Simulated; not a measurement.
**Bi$_{2}$O$_{3}$: band-structure calculation (part 2 of 2)**

The same run, continued: Bi$_{2}$O$_{3}$ (P-3m1, 5 atoms in the cell); DFT, HSE06, plane waves, PAW, no spin polarisation; cutoff 420 eV, 6×6×4 k-mesh, fixed occupations. The structure derives from a Materials Project entry. The geometry comes from this level: r2scan-rvv10 (a point of a series of strains).

Geometry of the input (Å; fractional positions):
```
3.8511  0.0000  0.0000
-1.9256  3.3352  0.0000
0.0000  0.0000  5.8954
Bi 0.6667  0.3333  0.7567
Bi 0.3333  0.6667  0.2433
O  0.6667  0.3333  0.3685
O  0.3333  0.6667  0.6315
O  0.0000  0.0000  0.0000
```

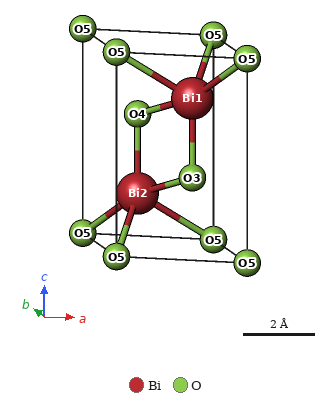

*The structure (ball-and-stick view of the cell of the calculation, seen slightly off an axis; atoms are numbered from 1 in the order of the input).*

**What the program printed, continued**
```
SCF iter   1: F=—  HF=-26499.531542 eV  |F-HF|=—  |Δ(HF+E_count)|=         —  Δρ=1.03e-2  dr2=1.02e-1  ethr=2.54e-7  ⟨swp⟩=7.8  Hψ=4217  notcnv=0
preconditioner: auto → none  [insulator: Δε(μ)=2.051 eV  Ē_g=20.013 eV  n_scr=22 (ndim 8)  ℏωp=29.6 eV  f_vac=0.030]
SCF iter   2: F=—  HF=-26499.512596 eV  |F-HF|=—  |Δ(HF+E_count)|=   1.89e-2  Δρ=9.45e-3  dr2=5.06e-2  ethr=2.54e-7  ⟨swp⟩=6.3  Hψ=3539  notcnv=0
SCF iter   3: F=—  HF=-26499.503704 eV  |F-HF|=—  |Δ(HF+E_count)|=   8.89e-3  Δρ=3.61e-3  dr2=1.36e-2  ethr=2.54e-7  ⟨swp⟩=5.4  Hψ=3169  notcnv=0
SCF iter   4: F=—  HF=-26499.524689 eV  |F-HF|=—  |Δ(HF+E_count)|=   2.10e-2  Δρ=2.95e-3  dr2=9.06e-3  ethr=2.54e-7  ⟨swp⟩=5.0  Hψ=3008  notcnv=0
SCF iter   5: F=—  HF=-26499.522389 eV  |F-HF|=—  |Δ(HF+E_count)|=   2.30e-3  Δρ=7.32e-4  dr2=5.87e-4  ethr=2.54e-7  ⟨swp⟩=4.3  Hψ=2730  notcnv=0
SCF iter   6: F=—  HF=-26499.522787 eV  |F-HF|=—  |Δ(HF+E_count)|=   3.98e-4  Δρ=4.63e-4  dr2=1.82e-4  ethr=2.54e-7  ⟨swp⟩=4.0  Hψ=2097  notcnv=0
SCF iter   7: F=—  HF=-26499.522758 eV  |F-HF|=—  |Δ(HF+E_count)|=   2.96e-5  Δρ=1.24e-4  dr2=1.82e-5  ethr=2.54e-7  ⟨swp⟩=2.3  Hψ=1546  notcnv=0
SCF iter   8: F=—  HF=-26499.522798 eV  |F-HF|=—  |Δ(HF+E_count)|=   4.02e-5  Δρ=2.27e-4  dr2=4.81e-5  ethr=1.97e-8  ⟨swp⟩=4.1  Hψ=2007  notcnv=0
SCF iter   9: F=-26499.522790 eV  HF=-26499.522789 eV  |F-HF|=3.71e-7  |Δ(HF+E_count)|=   8.50e-6  Δρ=2.72e-5  dr2=1.87e-6  ethr=1.97e-8  ⟨swp⟩=3.5  Hψ=1841  notcnv=0
SCF 2 stopped early in 9 iterations: F = -26499.522790 eV  dr2 = 1.87e-6
  Residual-converged pass: ⟨swp⟩=4.0  Hψ=2224  notcnv=0  max |occ|·‖R‖ = 6.1e-6 eV (tolerance 6.7e-6 eV)  dr2=1.85e-6  dr2_onsite=4.15e-8  max |Δocc| = 0.0e0
hybrid outer 1: dexx = +2.367e-2 eV, tail = 6.99e-5 eV
Exchange kernel: α = 0.2500, screened, ω = 0.2079 Å⁻¹, Wigner–Seitz truncation, v(0) = 1046.6029 eV·Å³, q-mesh 6×6×4, nearest image of the exchange supercell L = 23.11 Å, pair-density grid 18×18×30, without the augmentation charges, whose exchange is taken in its separable form by FFT convolution over the k-point mesh (sized by the pseudopotential files, 24×24×40 at the most), smooth part of the exact exchange by density-matrix convolution
Frozen-core exchange: fock
SCF iter   1: F=—  HF=-26499.522037 eV  |F-HF|=—  |Δ(HF+E_count)|=         —  Δρ=8.14e-5  dr2=5.39e-6  ethr=7.28e-7  ⟨swp⟩=2.6  Hψ=1553  notcnv=0
preconditioner: auto → none  [insulator: Δε(μ)=1.971 eV  Ē_g=20.028 eV  n_scr=22 (ndim 8)  ℏωp=29.6 eV  f_vac=0.032]
SCF iter   2: F=—  HF=-26499.522038 eV  |F-HF|=—  |Δ(HF+E_count)|=   3.00e-7  Δρ=2.08e-5  dr2=3.42e-7  ethr=1.02e-8  ⟨swp⟩=4.0  Hψ=2356  notcnv=0
SCF iter   3: F=—  HF=-26499.522039 eV  |F-HF|=—  |Δ(HF+E_count)|=   1.84e-6  Δρ=1.48e-5  dr2=1.66e-7  ethr=3.15e-10  ⟨swp⟩=4.2  Hψ=2441  notcnv=0  defer=1
SCF iter   4: F=—  HF=-26499.522039 eV  |F-HF|=—  |Δ(HF+E_count)|=   4.44e-8  Δρ=1.80e-6  dr2=7.86e-9  ethr=3.15e-10  ⟨swp⟩=3.0  Hψ=1833  notcnv=0
SCF iter   5: F=—  HF=-26499.522039 eV  |F-HF|=—  |Δ(HF+E_count)|=   4.22e-8  Δρ=2.67e-6  dr2=5.95e-9  ethr=4.80e-12  ⟨swp⟩=4.6  Hψ=2526  notcnv=0  defer=6
SCF iter   6: F=-26499.522039 eV  HF=-26499.522039 eV  |F-HF|=2.18e-11  |Δ(HF+E_count)|=   1.59e-9  Δρ=2.71e-7  dr2=2.25e-10  ethr=4.80e-12  ⟨swp⟩=3.1  Hψ=1893  notcnv=0
SCF 3 converged in 6 iterations: F = -26499.522039 eV  dr2 = 2.25e-10
  Residual-converged pass: ⟨swp⟩=3.0  Hψ=1757  notcnv=0  max |occ|·‖R‖ = 6.8e-7 eV (tolerance 7.0e-7 eV)  dr2=2.24e-10  dr2_onsite=4.29e-12  max |Δocc| = 0.0e0
hybrid outer 2: dexx = +1.826e-6 eV, tail = 1.88e-8 eV, Δε = 2.98e-3 eV (about 5.77e-5 eV left of the loop's levels), ΔF = 2.07e-3 eV/Å (tail 4.97e-4)
the search or the solves at the SCF's close seem to have found levels that the self-consistency loop had missed (the run counts 1). By its estimate they hold under 1e-12 electrons; where the run keeps them, the occupations were computed again with them
NSCF: frozen V_eff on 8 k-points
hybrid SCF converged: 2 outer / 15 inner (+5 warm-up), last move |dexx| = 1.83e-6 eV, tail = 1.88e-8 eV
Stability not checked: this state was not tested for a lower state beside it, because the functional holds exact exchange (a hybrid, or Hartree-Fock), whose exchange loop this test does not read (fock_operator; see scf.lower_state_search)
Free energy (F): -26499.522039 eV
Frozen-core exchange: fock
Harris-Foulkes:  -26499.522039 eV  (|F-HF|=2.18e-11)
Internal energy: -26499.522039 eV  (E = F + TS)
E sigma→0 (E₀):  -26499.522039 eV
Fermi energy:    10.868163 eV
--- Per-component energies (eV) ---
  E_band       = -185.194594
  E_kinetic    = 1127.718869
  E_local      = -3498.593379  (includes V_loc(G=0)·N_el)
  E_nonlocal   = 1273.294999
  E_hartree    = 1129.158160
  E_xc         = -423.445195
  E_vxc        = -458.257735  (∫ρ·V_xc dr)
  E_exx        = -127.538971  (= α·E_x^exact, valence–valence)
  E_paw        = -21783.766798  (= ΣΔE_a)
  E_vpaw       = -632.601628  (= ΣTr[D̂ρ^β])
  E_aug_tail   = 0.006335  (compensation charges beyond the density's cutoff)
  E_ewald      = -4196.578983
  E_core_change = 0.222924  (= ΣΔE_core)
  E_smearing   = -0.000000  (= −TS)
  E_closure    = 0.000000  (closes the sum)
  Σ components = -26499.522039   (vs F -26499.522039, Δ=0.00e0)
--- Forces (eV/Å), atoms counted from 1 ---
  atom   1  Bi    -0.00000000     0.00000000    -0.16596576
  atom   2  Bi     0.00000000    -0.00000000     0.16596576
  atom   3  O     -0.00000000    -0.00000000     0.02067453
  atom   4  O      0.00000000     0.00000000    -0.02067453
  atom   5  O      0.00000000    -0.00000000     0.00000000
  max |Σ_I F_I| component: 1.85e-17 eV/Å
--- Stress (GPa, compression-positive) ---
        0.036891       0.000000       0.000000
        0.000000       0.036891       0.000000
        0.000000       0.000000       0.013030
  P = ⅓ Tr σ = 0.0289 GPa (0.289 kbar)
--- Band table (eV; the first three rows and the last of 24) ---
  k-point 0: bands = ["-13.6911", "-13.5144", "-13.5049", "-13.5049", "-13.4980", "-13.4980", "-13.4703", "-13.4703", "-13.3984", "-13.3984", "-10.5128", "-8.2951", "-7.7709", "0.3061", "2.4461", "5.7024", "6.2087", "6.2087", "7.6502", "7.6502", "8.2585", "8.2585", "8.3603", "10.4403", "14.0086", "16.1066", "16.1066", "16.5820", "16.5820"]
  k-point 1: bands = ["-13.6819", "-13.5173", "-13.5168", "-13.5168", "-13.4989", "-13.4989", "-13.4520", "-13.4520", "-13.4039", "-13.4039", "-10.4450", "-8.5541", "-7.6314", "0.4237", "2.3971", "5.7965", "6.2316", "6.2316", "7.6277", "7.6277", "8.2813", "8.2813", "8.6340", "10.3416", "13.5069", "15.2838", "15.2838", "17.0020", "17.5504"]
  k-point 2: bands = ["-13.6721", "-13.5220", "-13.5220", "-13.5208", "-13.5038", "-13.5038", "-13.4262", "-13.4262", "-13.4197", "-13.4197", "-10.3657", "-8.7681", "-7.5478", "0.5487", "2.3314", "5.9215", "6.2549", "6.2549", "7.6037", "7.6037", "8.3052", "8.3052", "9.1011", "9.9580", "13.1158", "14.8859", "14.8859", "16.5572", "18.1082"]
  k-point 23: bands = ["-13.6990", "-13.6990", "-13.5098", "-13.4849", "-13.4849", "-13.4656", "-13.4549", "-13.4416", "-13.4127", "-13.4127", "-8.7514", "-8.7514", "-7.4164", "-0.3753", "-0.3753", "3.9091", "6.6064", "6.6685", "6.6685", "7.2077", "7.2077", "8.5694", "10.0068", "10.0068", "15.5217", "15.6780", "15.6780", "17.6064", "17.6064"]
```

**File rho_z.tsv**
```
# z_ang	rho[e/angstrom^3]
# format = dft-planar-average/11
# lattice	3.851113990	0.000000000	0.000000000
# lattice	-1.925556995	3.335162548	0.000000000
# lattice	0.000000000	0.000000000	5.895444650
# sites	5
# site	83	1.925556995	1.111720849	4.461184090
# site	83	-0.000000000	2.223441699	1.434260560
# site	8	1.925556995	1.111720849	2.172477350
# site	8	-0.000000000	2.223441699	3.722967300
# site	8	0.000000000	0.000000000	0.000000000
0.000000	6.000597e-1
0.147386	5.668873e-1
0.294772	4.828920e-1
0.442158	3.926088e-1
0.589544	3.498603e-1
0.736931	3.924193e-1
0.884317	5.116187e-1
1.031703	6.672079e-1
1.179089	8.185659e-1
1.326475	9.353773e-1
1.473861	9.981498e-1
1.621247	1.009021e0
1.768633	9.893105e-1
1.916020	9.419895e-1
2.063406	8.555495e-1
2.210792	7.366861e-1
2.358178	6.014461e-1
2.505564	4.547092e-1
2.652950	3.233768e-1
2.800336	2.421012e-1
2.947722	2.164168e-1
3.095108	2.421012e-1
3.242495	3.233768e-1
3.389881	4.547092e-1
3.537267	6.014461e-1
3.684653	7.366861e-1
3.832039	8.555495e-1
3.979425	9.419895e-1
4.126811	9.893105e-1
4.274197	1.009021e0
4.421583	9.981498e-1
4.568970	9.353773e-1
4.716356	8.185659e-1
4.863742	6.672079e-1
5.011128	5.116187e-1
5.158514	3.924193e-1
5.305900	3.498603e-1
5.453286	3.926088e-1
5.600672	4.828920e-1
5.748059	5.668873e-1
```

**File v_z.tsv**
```
# z_ang	v_es[eV]	v_tot[eV]
# format = dft-planar-average/11
# xc	hse06
# density_cutoff_ev	1680
# datasets	Bi=:simpson_from_first_knot:soft:fock:shift=0	O=:simpson_from_first_knot:soft:fock:shift=0
# lattice	3.851113990	0.000000000	0.000000000
# lattice	-1.925556995	3.335162548	0.000000000
# lattice	0.000000000	0.000000000	5.895444650
# sites	5
# site	83	1.925556995	1.111720849	4.461184090
# site	83	-0.000000000	2.223441699	1.434260560
# site	8	1.925556995	1.111720849	2.172477350
# site	8	-0.000000000	2.223441699	3.722967300
# site	8	0.000000000	0.000000000	0.000000000
0.000000	9.017829e0	5.997189e-1
0.147386	9.150551e0	7.595652e-1
0.294772	9.455099e0	1.101559e0
0.442158	9.570572e0	1.185935e0
0.589544	9.198494e0	7.978419e-1
0.736931	7.537585e0	-9.362195e-1
0.884317	4.569692e0	-4.129611e0
1.031703	1.473554e0	-7.539527e0
1.179089	-1.051446e0	-1.037645e1
1.326475	-2.603292e0	-1.224219e1
1.473861	-3.243686e0	-1.317155e1
1.621247	-3.456311e0	-1.361267e1
1.768633	-2.834876e0	-1.306618e1
1.916020	-1.141416e0	-1.126555e1
2.063406	1.272203e0	-8.513454e0
2.210792	3.967211e0	-5.276427e0
2.358178	6.573878e0	-1.985535e0
2.505564	9.032594e0	1.028847e0
2.652950	1.124917e1	3.630060e0
2.800336	1.302514e1	5.852000e0
2.947722	1.372503e1	6.741988e0
3.095108	1.302514e1	5.852000e0
3.242495	1.124917e1	3.630060e0
3.389881	9.032594e0	1.028847e0
3.537267	6.573878e0	-1.985535e0
3.684653	3.967211e0	-5.276427e0
3.832039	1.272203e0	-8.513454e0
3.979425	-1.141416e0	-1.126555e1
4.126811	-2.834876e0	-1.306618e1
4.274197	-3.456311e0	-1.361267e1
4.421583	-3.243686e0	-1.317155e1
4.568970	-2.603292e0	-1.224219e1
4.716356	-1.051446e0	-1.037645e1
4.863742	1.473554e0	-7.539527e0
5.011128	4.569692e0	-4.129611e0
5.158514	7.537585e0	-9.362195e-1
5.305900	9.198494e0	7.978419e-1
5.453286	9.570572e0	1.185935e0
5.600672	9.455099e0	1.101559e0
5.748059	9.150551e0	7.595652e-1
```

**Results in brief**

- outcome: converged
- space group (tolerance 0.01 Å): P-3m1 (164)
- electrons treated: 48
- free energy: −26499.5220 eV
- Fermi energy: 10.868 eV
- gap on the k-point mesh: 1.97 eV
- pressure: 0.03 GPa
- largest force (length of the vector): 0.166 eV/Å
- hardware: 4 threads of Arm Neoverse V1, 24 GiB of memory available, shared host
- wall time: 79 s (CPU time 4.7 min)
- peak memory: 1.9 GiB

**Remarks**

The program warns: the exchange loop's threshold is looser than advised for the stress; the SCF threshold is looser than advised for the printed stress. Spin–orbit coupling is left out, which matters for Bi.
